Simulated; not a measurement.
# CO2: what the fields show

The calculation's input:

```
crystal:
  lattice:
    - [4.8362439605, 2.7922067525, 3.9863339104]
    - [-4.8362439605, 2.7922067525, 3.9863339104]
    - [0.0, -5.5844135049, 3.9863339105]
  atoms:
    - { symbol: C, position: [0.0, 0.0, 0.0] }
    - { symbol: C, position: [0.5, 0.5, 0.5] }
    - { symbol: C, position: [0.4970269318, 0.75, 0.0029730682] }
    - { symbol: C, position: [0.75, 0.0029730682, 0.4970269318] }
    - { symbol: C, position: [0.0029730682, 0.4970269318, 0.75] }
    - { symbol: C, position: [0.9970269318, 0.5029730682, 0.25] }
    - { symbol: C, position: [0.5029730682, 0.25, 0.9970269318] }
    - { symbol: C, position: [0.25, 0.9970269318, 0.5029730682] }
    - { symbol: O, position: [0.9029638404, 0.9029638404, 0.9029638404] }
    - { symbol: O, position: [0.4029638404, 0.4029638404, 0.4029638404] }
    - { symbol: O, position: [0.0970361596, 0.0970361596, 0.0970361596] }
    - { symbol: O, position: [0.5970361596, 0.5970361596, 0.5970361596] }
    - { symbol: O, position: [0.5990113656, 0.6608673776, 0.1048146942] }
    - { symbol: O, position: [0.6608673776, 0.1048146942, 0.5990113656] }
    - { symbol: O, position: [0.1048146942, 0.5990113656, 0.6608673776] }
    - { symbol: O, position: [0.0990113656, 0.6048146942, 0.1608673776] }
    - { symbol: O, position: [0.6048146942, 0.1608673776, 0.0990113656] }
    - { symbol: O, position: [0.1608673776, 0.0990113656, 0.6048146942] }
    - { symbol: O, position: [0.4009886344, 0.3391326224, 0.8951853058] }
    - { symbol: O, position: [0.3391326224, 0.8951853058, 0.4009886344] }
    - { symbol: O, position: [0.8951853058, 0.4009886344, 0.3391326224] }
    - { symbol: O, position: [0.9009886344, 0.3951853058, 0.8391326224] }
    - { symbol: O, position: [0.3951853058, 0.8391326224, 0.9009886344] }
    - { symbol: O, position: [0.8391326224, 0.9009886344, 0.3951853058] }
kpoints:
  mp_grid: { grid: [2, 2, 2] }
  band_path:
    path:
      - [0.0, 0.0, 0.0]
      - [0.5, 0.5, 0.5]
      - [0.506251413, 0.493748587, 0.5]
      - [0.5, -0.493748587, 0.493748587]
      - [0.5, 0.0, 0.0]
      - [0.4968742935, -0.4968742935, 0.0]
      - [0.5031257065, 0.0, 0.4968742935]
      - [0.5, 0.0, 0.5]
      - [0.0, 0.5, 0.5]
    npoints: 1
hamiltonian:
  xc: hse06
scf:
  occupations: { method: fixed }
  n_extra_bands: 10
output:
  forces: true
  stress: true
  eigenvalues: true
  write_density: true
  write_potential: true
  elf: true
  volumetric_format: npy
```

Space group R-3c; a cell that goes back to a database of computed crystals (as listed there, or changed since), not necessarily the ambient phase; started from the database structure prototype, which need not be the ambient phase; not relaxed (largest force 0.8 eV/Å).

Method: DFT, HSE06, plane waves, PAW.

The density is the valence pseudo-density of a PAW calculation; it isn't the true density close to the nuclei.

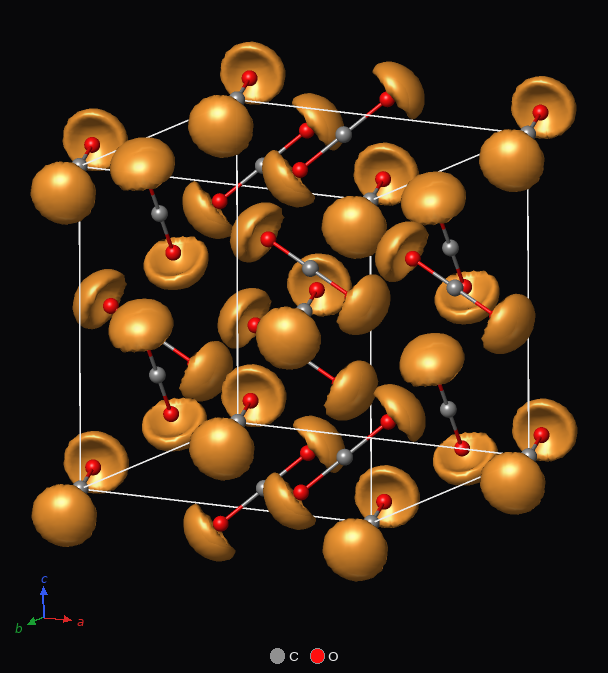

Figure 1. Isosurface of the electron localisation function at 0.85 (orange), seen at an oblique angle. Only the valence region is drawn (cores and ρ < 0.01 e/Å³ removed). Sticks mark near contacts.

Q: Identify the bonds, lone pairs and shells in this picture.

A: The surface consists of 16 lobes on O, pointing away from the bonds (lone pairs, which may merge into one lobe), counted in one cell of 24 atoms. Regions shared between cells count once.


C–O (1.16 Å): the ELF peaks at about 0.80 between the atoms (inside overlapping PAW spheres, so only a guide): a multiple bond.

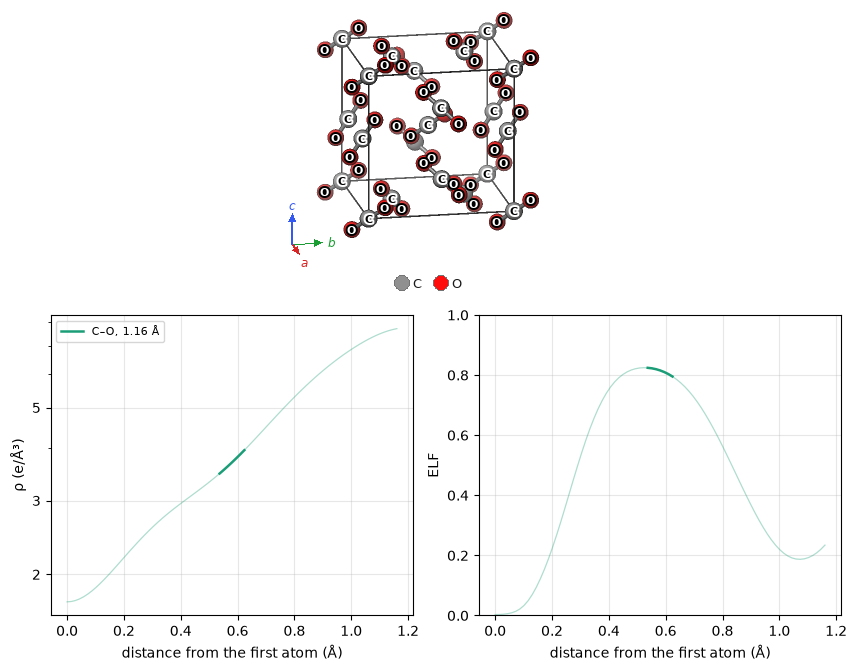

Figure 2. Valence pseudo-density and ELF along straight lines between neighbouring atoms. Thin, pale parts lie inside the atomic spheres. The structure is drawn too.

Q: What kind of bonding do the profiles show?

A: C–O (1.16 Å): ρ is about 3.7 e/Å³ halfway; the ELF peaks at about 0.80 between the atoms (inside overlapping PAW spheres, so only a guide) (a short, multiple covalent bond).

Q: Does the calculation give a band gap?

A: It is gapped, with a Kohn–Sham gap of 8.5 eV on the k-point mesh, an upper bound to the gap of this method.

Run time: the HSE06 single point behind this (24 atoms in its input) took 25 s of wall time on one NVIDIA H100 GPU, with 4 threads of AMD EPYC 7R13 (Zen 3). The host was shared with other jobs. The program was a development build.
